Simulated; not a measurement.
TaN: band-structure calculation (part 2 of 2)

Continued. System: TaN (P6₃/mmc, 4 atoms in the cell). Method: DFT, PBEsol, PAW with the program's default frozen-core files, scalar-relativistic, no spin polarisation; cutoff 420 eV, 11×11×6 k-mesh, Fermi–Dirac smearing of 0.01 eV. The structure derives from an entry of the Crystallography Open Database. It belongs to a series of runs on one base structure; here: PAW files in place of LAPW.

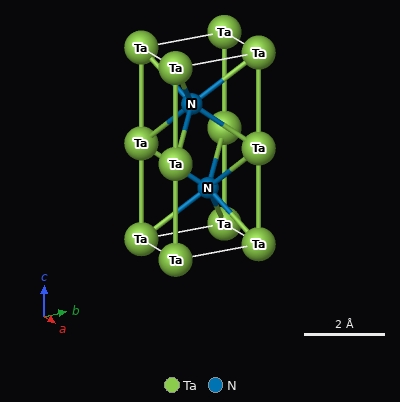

The input geometry (ball-and-stick view of the cell of the calculation, seen slightly off an axis). An atom can appear more than once, as a periodic image.

### File dos.tsv, continued
```
2.600000	1.719036e0	4.116292e1
2.800000	1.634088e0	4.149841e1
3.000000	1.552032e0	4.182168e1
3.200000	1.482248e0	4.211742e1
3.400000	1.453971e0	4.241775e1
3.600000	1.414941e0	4.269787e1
3.800000	1.777841e0	4.299990e1
4.000000	2.289555e0	4.342020e1
4.200000	2.961064e0	4.391476e1
4.400000	3.176758e0	4.460693e1
4.600000	2.105544e0	4.509794e1
4.800000	2.667229e0	4.555061e1
5.000000	3.011481e0	4.613200e1
5.200000	2.858407e0	4.673033e1
5.400000	2.780414e0	4.728100e1
5.600000	2.482352e0	4.784429e1
5.800000	1.891069e0	4.826099e1
6.000000	1.893205e0	4.862442e1
6.200000	2.468323e0	4.904412e1
6.400000	2.886501e0	4.965038e1
6.600000	1.731431e0	5.008184e1
6.800000	1.355448e0	5.037957e1
7.000000	1.193918e0	5.063063e1
7.200000	1.136458e0	5.086336e1
7.400000	1.045664e0	5.108265e1
7.600000	1.156734e0	5.129009e1
7.800000	1.499542e0	5.157190e1
8.000000	1.083584e0	5.184681e1
```

### File populations.tsv
```
# site	symbol	l	j	q
# orbitals = lowdin
# n_electrons = 36.000000
# spilling = 0.004001
0	Ta	0_5S	-	1.928148
0	Ta	0_6S	-	0.493437
0	Ta	1_5P	-	5.969296
0	Ta	2_5D	-	3.889685
1	Ta	0_5S	-	1.928148
1	Ta	0_6S	-	0.493437
1	Ta	1_5P	-	5.969296
1	Ta	2_5D	-	3.889685
2	N	0_2S	-	1.432484
2	N	1_2P	-	4.214924
3	N	0_2S	-	1.432484
3	N	1_2P	-	4.214924
```

### File rho_z.tsv
```
# z_ang	rho[e/angstrom^3]
# format = dft-planar-average/11
# lattice	3.048001979	0.000000000	0.000000000
# lattice	-1.524000989	2.639647144	0.000000000
# lattice	0.000000000	0.000000000	4.918000000
# sites	4
# site	73	0.000000000	0.000000000	0.000000000
# site	73	0.000000000	0.000000000	2.459000000
# site	7	0.000000000	1.759764763	1.229500000
# site	7	1.524000989	0.879882381	3.688500000
0.000000	1.203272e0
0.136611	1.183597e0
0.273222	1.115409e0
0.409833	9.951237e-1
0.546444	8.545023e-1
0.683056	7.511249e-1
0.819667	7.233069e-1
0.956278	7.563341e-1
1.092889	7.993115e-1
1.229500	8.159702e-1
1.366111	7.993115e-1
1.502722	7.563341e-1
1.639333	7.233069e-1
1.775944	7.511249e-1
1.912556	8.545023e-1
2.049167	9.951237e-1
2.185778	1.115409e0
2.322389	1.183597e0
2.459000	1.203272e0
2.595611	1.183597e0
2.732222	1.115409e0
2.868833	9.951237e-1
3.005444	8.545023e-1
3.142056	7.511249e-1
3.278667	7.233069e-1
3.415278	7.563341e-1
3.551889	7.993115e-1
3.688500	8.159702e-1
3.825111	7.993115e-1
3.961722	7.563341e-1
4.098333	7.233069e-1
4.234944	7.511249e-1
4.371556	8.545023e-1
4.508167	9.951237e-1
4.644778	1.115409e0
4.781389	1.183597e0
```

### File v_z.tsv
```
# z_ang	v_es[eV]	v_tot[eV]
# format = dft-planar-average/11
# xc	pbesol
# density_cutoff_ev	1680
# datasets	Ta=:simpson_from_first_knot:soft:shift=-1016877	N=:simpson_from_first_knot:soft:shift=-194789
# lattice	3.048001979	0.000000000	0.000000000
# lattice	-1.524000989	2.639647144	0.000000000
# lattice	0.000000000	0.000000000	4.918000000
# sites	4
# site	73	0.000000000	0.000000000	0.000000000
# site	73	0.000000000	0.000000000	2.459000000
# site	7	0.000000000	1.759764763	1.229500000
# site	7	1.524000989	0.879882381	3.688500000
0.000000	1.961956e0	-1.325839e1
0.136611	2.638590e0	-1.248282e1
0.273222	4.487581e0	-1.034533e1
0.409833	7.101531e0	-7.306791e0
0.546444	9.631763e0	-4.326826e0
0.683056	1.121896e1	-2.374095e0
0.819667	1.182210e1	-1.556835e0
0.956278	1.181916e1	-1.505138e0
1.092889	1.158624e1	-1.779306e0
1.229500	1.144301e1	-1.955126e0
1.366111	1.158624e1	-1.779306e0
1.502722	1.181916e1	-1.505138e0
1.639333	1.182210e1	-1.556835e0
1.775944	1.121896e1	-2.374095e0
1.912556	9.631763e0	-4.326826e0
2.049167	7.101531e0	-7.306791e0
2.185778	4.487581e0	-1.034533e1
2.322389	2.638590e0	-1.248282e1
2.459000	1.961956e0	-1.325839e1
2.595611	2.638590e0	-1.248282e1
2.732222	4.487581e0	-1.034533e1
2.868833	7.101531e0	-7.306791e0
3.005444	9.631763e0	-4.326826e0
3.142056	1.121896e1	-2.374095e0
3.278667	1.182210e1	-1.556835e0
3.415278	1.181916e1	-1.505138e0
3.551889	1.158624e1	-1.779306e0
3.688500	1.144301e1	-1.955126e0
3.825111	1.158624e1	-1.779306e0
3.961722	1.181916e1	-1.505138e0
4.098333	1.182210e1	-1.556835e0
4.234944	1.121896e1	-2.374095e0
4.371556	9.631763e0	-4.326826e0
4.508167	7.101531e0	-7.306791e0
4.644778	4.487581e0	-1.034533e1
4.781389	2.638590e0	-1.248282e1
```

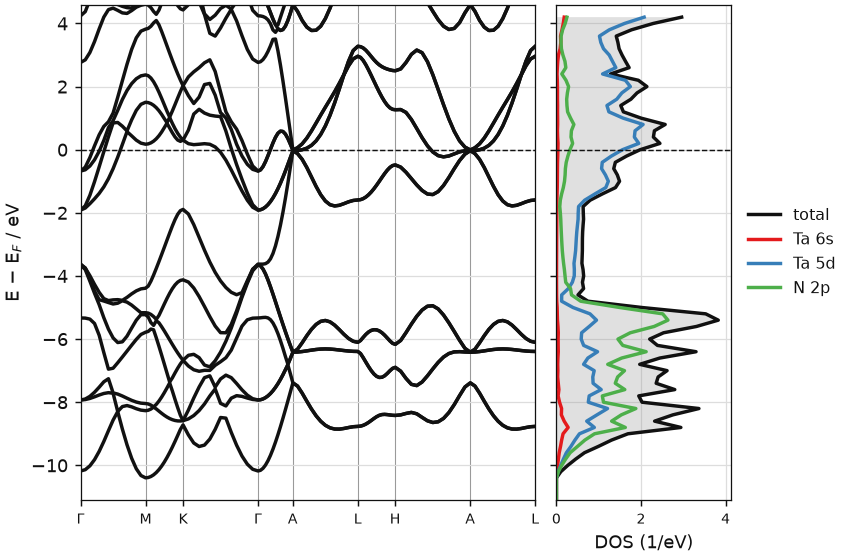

Band structure along Γ–M–K–Γ–A–L–H–A–L and density of states (projected on Löwdin-orthogonalised atomic shells), with energies from the Fermi level. Bands cross the Fermi level: a metal at this level of theory.

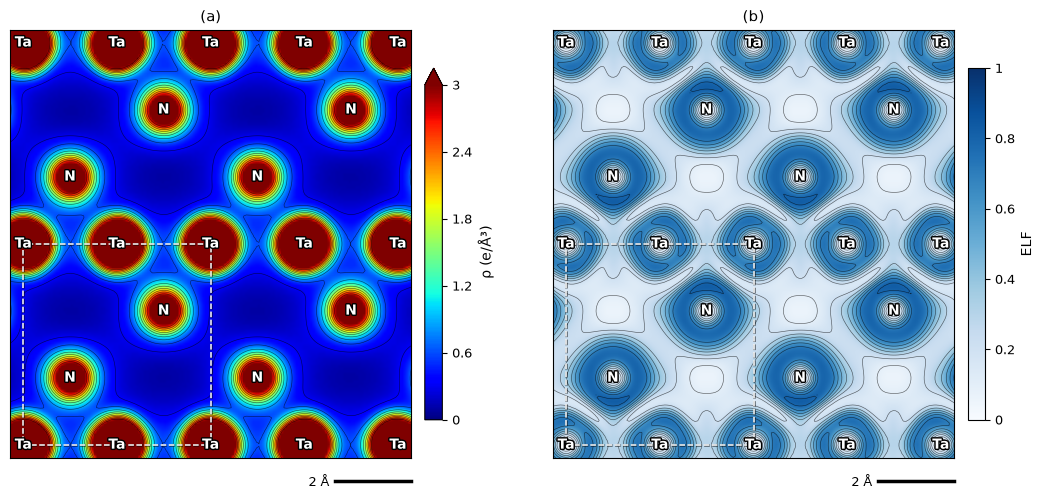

(a) valence charge density (pseudo); (b) electron localisation function on the (110) plane of the conventional cell. The section cuts through Ta and N sites. Ta–N (2.15 Å): ρ at the midpoint is about 0.63 e/Å³; the ELF is about 0.15 at the midpoint. Ta–Ta (2.46 Å): the density is about 0.6 e/Å³ at the midpoint; the ELF is about 0.30 at the midpoint. Away from the nuclei the density in this plane falls to 0.1 e/Å³ at its lowest. The strong features right at Ta lie inside the PAW spheres (semicore, d or f shells) and say nothing about bonding. The fields are those of the smooth PAW valence density.

This output came from the following input.

### Input
```yaml
crystal:
  lattice:
    - [3.0480019786, 0.0, 0.0]
    - [-1.5240009893, 2.6396471442, 0.0]
    - [0.0, 0.0, 4.918]
  atoms:
    - { symbol: Ta, position: [0.0, 0.0, 0.0] }
    - { symbol: Ta, position: [0.0, 0.0, 0.5] }
    - { symbol: "N", position: [0.3333333333, 0.6666666667, 0.25] }
    - { symbol: "N", position: [0.6666666667, 0.3333333333, 0.75] }
kpoints:
  mp_grid: { grid: [11, 11, 6] }
  band_path:
    path:
      - [0.0, 0.0, 0.0]
      - [0.5, 0.0, 0.0]
      - [0.3333333333, 0.3333333333, 0.0]
      - [0.0, 0.0, 0.0]
      - [0.0, 0.0, 0.5]
      - [0.5, 0.0, 0.5]
      - [0.3333333333, 0.3333333333, 0.5]
      - [0.0, 0.0, 0.5]
      - [0.5, 0.0, 0.5]
    npoints: 14
scf:
  occupations: { method: fermi_dirac, width: 0.01 }
hamiltonian:
  xc: pbesol
  pseudopotentials: { kind: paw }
output:
  forces: true
  stress: true
  eigenvalues: true
  efg: { contact_densities: true }
  populations: true
  bader: true
  dos: { projected: true, de: 0.2, e_range: [-14, 8] }
  write_density: true
  write_potential: true
  elf: true
  volumetric_format: npy
```

Run as:
```bash
dft run input.yaml --threads 1 --pin off --max-ram 4096MiB --backend cpu --events-out ev --progress --plain --runs-dir out
```

### Summary

```json
{"quantity": "outcome", "value": "converged"}
{"quantity": "space group (tolerance 0.01 Å)", "value": "P6₃/mmc (194)"}
{"quantity": "electrons treated", "value": "36"}
{"quantity": "free energy", "value": "−20372.0276 eV"}
{"quantity": "Fermi energy", "value": "22.810 eV"}
{"quantity": "pressure", "value": "48.38 GPa"}
{"quantity": "field gradient V_zz (10²¹ V/m²)", "value": "Ta −19.17, Ta −19.17, N 0.61, N 0.61"}
{"quantity": "electronic character", "value": "metal"}
{"quantity": "largest force (length of the vector)", "value": "under 0.001 eV/Å"}
{"quantity": "hardware", "value": "1 thread of Intel Xeon (Granite Rapids), 32 GiB of memory available, shared host"}
{"quantity": "wall time", "value": "37 s"}
{"quantity": "peak memory", "value": "0.47 GiB"}
```

The program warns: the field gradients leave out spin–orbit coupling. Spin–orbit coupling is left out, which matters for Ta.
